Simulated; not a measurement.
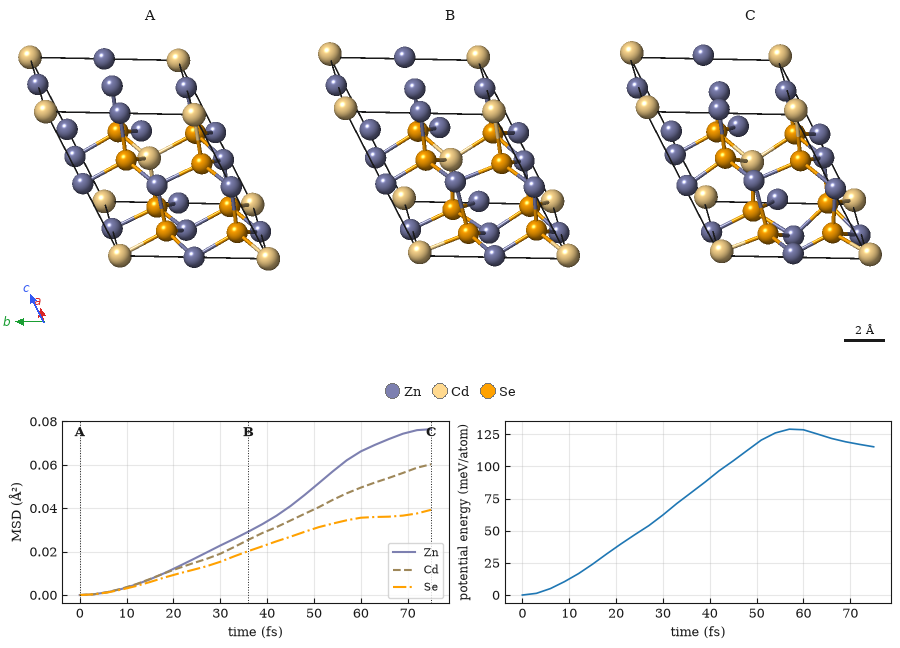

First-principles dynamics of a 16-atom cell of Zn3CdSe4 (set up in P-43m), 75 fs long. Frames (A at 0 fs, B at 36 fs, C at 75 fs) and the history of the run. Style: ball-and-stick. Shown: the reduced simulation cell, from a free direction. Bonds to atoms that aren't drawn are left out. Lengths and directions refer to the drawn axes.

Computed with DFT PBE, scalar-relativistic, plane waves, PAW. Run with plane-wave cutoff 420 eV; k-point mesh 2 × 2 × 2; Fermi-Dirac smearing 0.103 eV; volume 1.04 times that of the reference crystal; Langevin thermostat (NVT); set temperature 1200 K; time step 3 fs; friction 0.02 per fs.

Q: What happens in this trajectory?

A: The mean temperature in the second half is 969 K (standard deviation 140 K). The potential energy in the second half lies on average 116 meV per atom above the first frame. The mean pressure there is 2.1 GPa. In the second half of the run the atoms are, in the root-mean-square, this far from where they began (common drift taken out): Zn 0.24 Å, Cd 0.21 Å, Se 0.18 Å. The run lasts only 75 fs, too short to tell vibration from diffusion.

Run time: the PBE dynamics run behind this (16 atoms in its input) took 91 s (wall time) on 4 threads (processor not recorded). The command was `dft run input.yaml --threads 4 --pin off --max-ram 5120MiB --backend cpu --events-out ev --progress --plain --runs-dir out`. The program was a development build.
